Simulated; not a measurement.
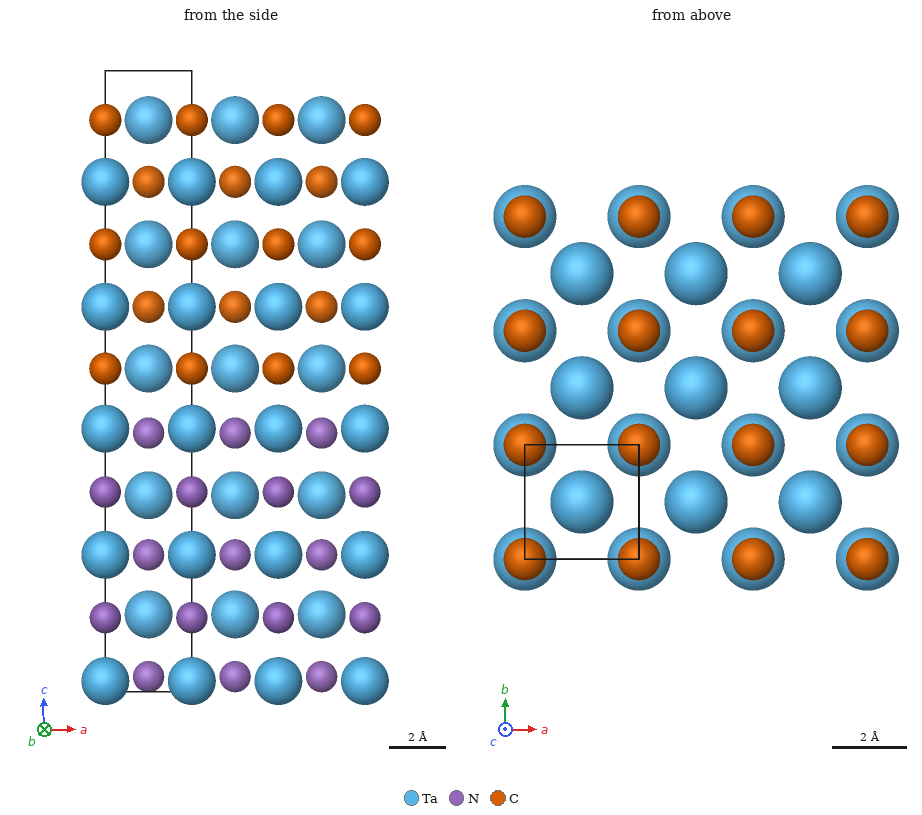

A spheres-only picture of a periodic stack of two materials, seen from the side and from above; the box is the simulation cell in a reduced setting, and 3×3 cells are drawn in the plane (a layer on the cell's face shows at both ends).

**Describe the two parts of the stack.**

TaN (1 0 0) (Fm-3m, 10 atoms) and TaC (1 0 0) (Fm-3m, 10 atoms).

**Give the in-plane cell and the period of the stack.**

The in-plane vectors are 3.11 and 3.11 Å long, those of TaN, to which TaC is strained; the stack repeats after 22.3 Å.

The atoms and the stacking vector were relaxed with DFT r2SCAN, scalar-relativistic, plane waves, PAW, the in-plane cell held. The two parents, named as they started, are listed structures, not always the stable forms, and thin layers can change their stacking on relaxation.

Run time: the r2SCAN cell relaxation behind this (20 atoms in its input) took 8.1 min of wall time on 4 threads of Intel Xeon Platinum 8259CL (Skylake/Cascade Lake), with a peak memory of 2.5 GiB. The host was shared, so the time is rough. The program was a development build.
